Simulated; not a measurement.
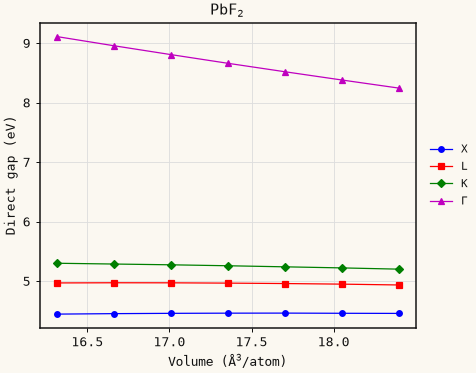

Direct gap at each named k point.

System: fluorite-type PbF$_{2}$, space group Fm-3m, 3 atoms in the primitive cell. The cell is scaled uniformly. Level of theory: PBEsol, built-in PAW, no spin polarisation, no spin-orbit coupling, 8×8×8 k mesh, 420 eV cutoff.

How does each gap move from 16.31 Å³/atom to 18.39 Å³/atom?

Answer. X stays within 0.02 eV, L stays within 0.04 eV, K falls by 0.10 eV and Γ falls by 0.87 eV.

What are the deformation potentials dE/d ln V?

Answer. Straight lines against ln V have slopes of +0.1 eV at X, −0.3 eV at L, −0.8 eV at K and −7.2 eV at Γ.

The values:
| volume | X (eV) | L (eV) | K (eV) | Γ (eV) |
| --- | --- | --- | --- | --- |
| 16.31 Å³/atom | 4.45 | 4.97 | 5.30 | 9.11 |
| 16.66 Å³/atom | 4.45 | 4.97 | 5.29 | 8.96 |
| 17.01 Å³/atom | 4.46 | 4.97 | 5.27 | 8.81 |
| 17.35 Å³/atom | 4.46 | 4.97 | 5.26 | 8.66 |
| 17.70 Å³/atom | 4.46 | 4.96 | 5.24 | 8.52 |
| 18.05 Å³/atom | 4.46 | 4.95 | 5.22 | 8.38 |
| 18.39 Å³/atom | 4.46 | 4.94 | 5.20 | 8.24 |

The smallest gap over all k points computed is 4.28, 4.30, 4.30, 4.31, 4.31, 4.32 and 4.30 eV in turn; it lies up to 0.16 eV under the lowest value plotted. Spin-orbit coupling is left out, which matters for Pb. The PAW data sets were made with another functional.

Wall-clock times with 3 atoms in the input: PBEsol single point (6 runs), 1.3 to 1.6 s each on 2 threads of Intel Xeon Platinum 8259CL (Skylake/Cascade Lake); PBEsol band structure, 2 s on 2 threads of Intel Xeon 6975P-C (Granite Rapids). The times give a sense of scale, and aren't a controlled comparison. The hosts were shared, so the times are rough. The program was a development build.
